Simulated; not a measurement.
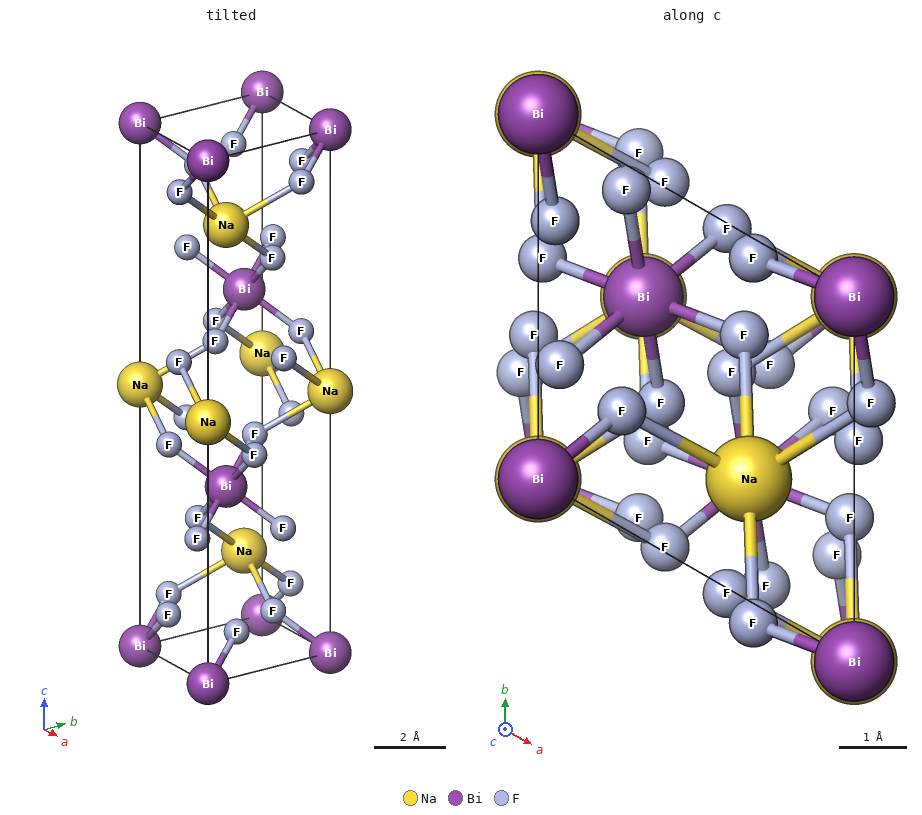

Structure drawing (ball-and-stick), viewed slightly off an axis and along the c axis. The parallelepiped is the conventional unit cell.

The cell is given by a = 5.468 Å, b = 5.468 Å, c = 15.160 Å, α = 90.00°, β = 90.00°, γ = 120.00°.

Bonds shown: Bi–F up to 2.55 Å, F–Na up to 2.90 Å (cut-off distances).

### Determine the stoichiometry.

NaBiF6. The cell holds 3 Na, 3 Bi, 18 F, counting shared atoms by their share.

### Identify the Bravais lattice.

Rhombohedral (trigonal R) lattice; the crystal system is trigonal.

### Which atoms are bonded to F?

One Na and one Bi in a bent arrangement (about 2.5 Å to Na, 2.0 Å to Bi).

### Describe the bonded network.

With all bonds counted the structure is a three-dimensional framework. Leaving out the bonds to Na, what remains is separate BiF6 groups.

The structure comes from a structure as deposited in the Crystallography Open Database. Earlier steps of the study may have refined or changed the cell and positions. It was run through an electronic-structure code as a DFT input.

A run of the PBE single point behind this (8 atoms in its input) needed 5.7 s (wall time) on 4 threads (processor not recorded). Launch command: `dft run input.yaml --threads 4 --pin off --max-ram 5120MiB --backend cpu --events-out ev --progress --plain --runs-dir out`. The program was a development build.
